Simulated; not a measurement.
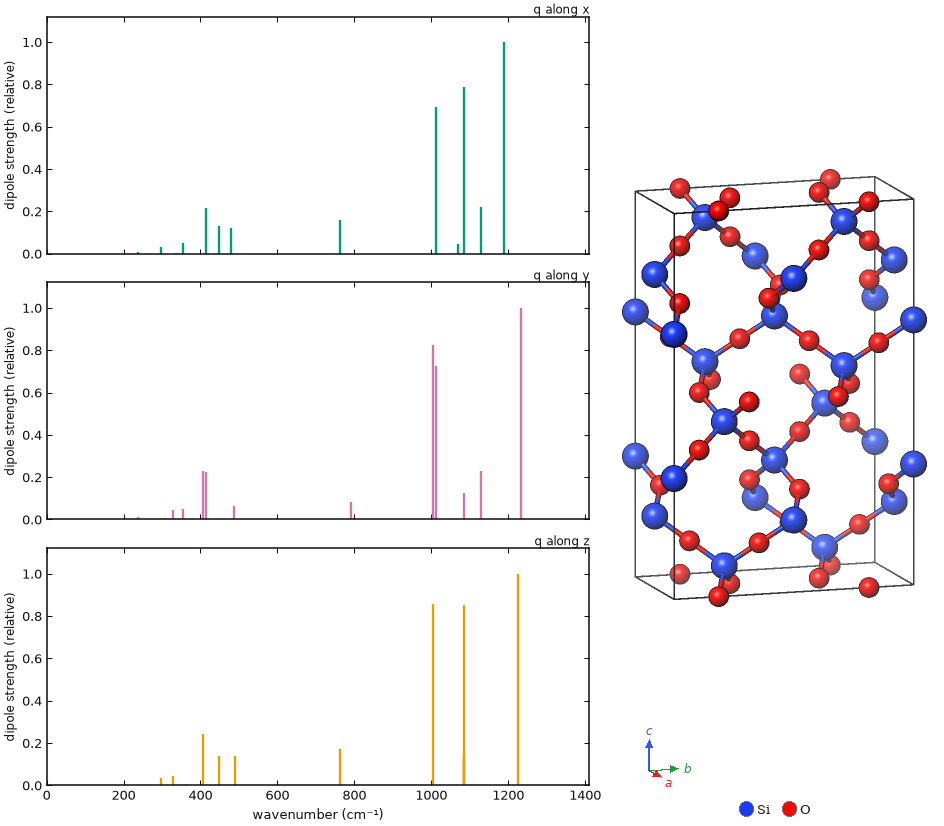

Calculation: optical phonons of an insulator on the approach to the zone centre along x, y and z with the field of polar modes, imaginary frequencies are negative; plane waves with PAW datasets. Level: PBE, no spin polarisation.

| setting | value |
| --- | --- |
| wave cutoff | 420 eV |
| k mesh | 6×6×6 |
| occupations | fixed |
| pressure | 0 GPa |

Structure:
```xyz
12
Lattice="0.0000 4.7610 7.4277 2.3794 0.0000 7.4277 2.3794 4.7610 0.0000" Properties=species:S:1:pos:R:3 pbc="T T T"
Si    3.5691    7.1415    8.3659
Si    2.3794    4.7610    4.6521
Si    2.3794    4.7610   10.2033
Si    3.5691    7.1415   13.9172
O     1.7846    5.9513    5.5708
O     1.7846    3.5708    9.2846
O     2.9743    5.9513    9.2846
O     2.9743    3.5708    5.5708
O     2.3794    1.7732    7.4277
O     2.3794    7.7489    7.4277
O     1.1897    4.1537    3.7138
O     1.1897    0.6073    3.7138
```

Figure. Polar optical modes, transverse and longitudinal, for each direction of approach to the zone centre for SiO₂, space group Fddd (No. 70). Each panel is scaled to its strongest line. Modes with imaginary frequency are left out of the spectrum. The conventional cell is drawn beside the plot.

Imaginary modes appear, the softest at 33.9i cm⁻¹, so the structure is dynamically unstable. Along x the polar lines lie at 297.2, 354.8, 414.8, 448.2, 478.5, 761.6, 1012.1, 1068.5, 1085.0, 1130.2, 1189.9 cm⁻¹; along y the polar lines lie at 327.4, 354.8, 405.7, 414.8, 485.9, 789.9, 1003.9, 1012.1, 1084.4, 1130.2, 1232.9 cm⁻¹; along z the polar lines lie at 297.2, 327.4, 405.7, 448.2, 488.7, 761.6, 1003.9, 1084.4, 1084.5, 1085.0, 1225.6 cm⁻¹ (lines above 2 % of the strongest).

Timing: the PBE phonon run behind this needed 6.7 min (wall time) on 4 threads of Arm Neoverse V2, with a peak memory of 3.5 GiB. Command: `dft run input.yaml --threads 4 --pin off --max-ram 12288MiB --backend cpu --events-out ev --progress --plain --runs-dir out`. The host was shared with other jobs. The program was a development build.
